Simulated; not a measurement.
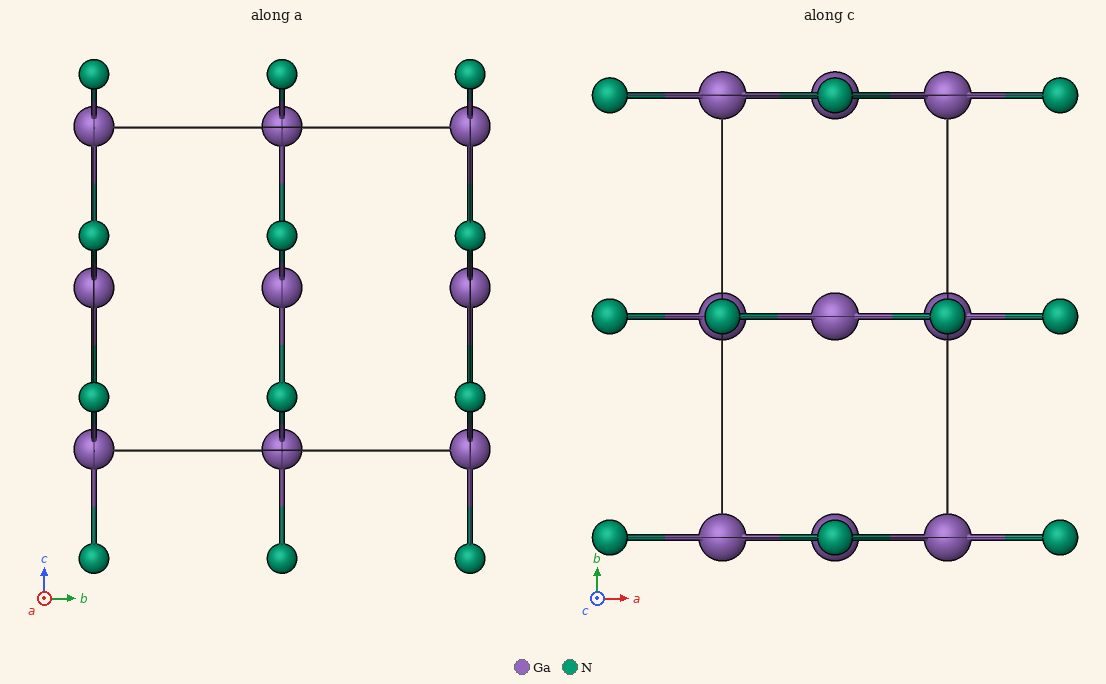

View along the a axis and along the c axis, drawn as a polyhedral model. The conventional unit cell is drawn as a box. Some atoms of the next cells are drawn as well.

GaN, space group Fmm2 (No. 42), a = 3.24 Å, b = 6.35 Å, c = 5.45 Å, α = 90.00°, β = 90.00°, γ = 90.00°.

Level of theory and settings: DFT r2SCAN, scalar-relativistic, plane waves, PAW, E_cut = 500 eV, k-points about 0.25 Å⁻¹ apart, Gaussian smearing of 0.02 eV, no spin polarisation.

Predict the gap.

A semiconductor at this level, with a gap of 1.40 eV.

What is the pressure at this volume?

The computed pressure is 0.0 GPa, close to zero.

Starting structure: a structure listed in the Materials Project, with elements exchanged, so it need not be a known form of the compound. Earlier steps of the study may have refined or changed the cell and positions. A calculation with the program used it as input.

Cost: the run behind this (2 atoms in its input, 2 SCF iterations) needed 14 s (wall time) on one thread (processor not recorded). Launch command: `dft run input.yaml --threads 1 --pin off --max-ram 1331MiB --backend cpu --events-out ev --progress --plain --runs-dir out`. The program was a development build.
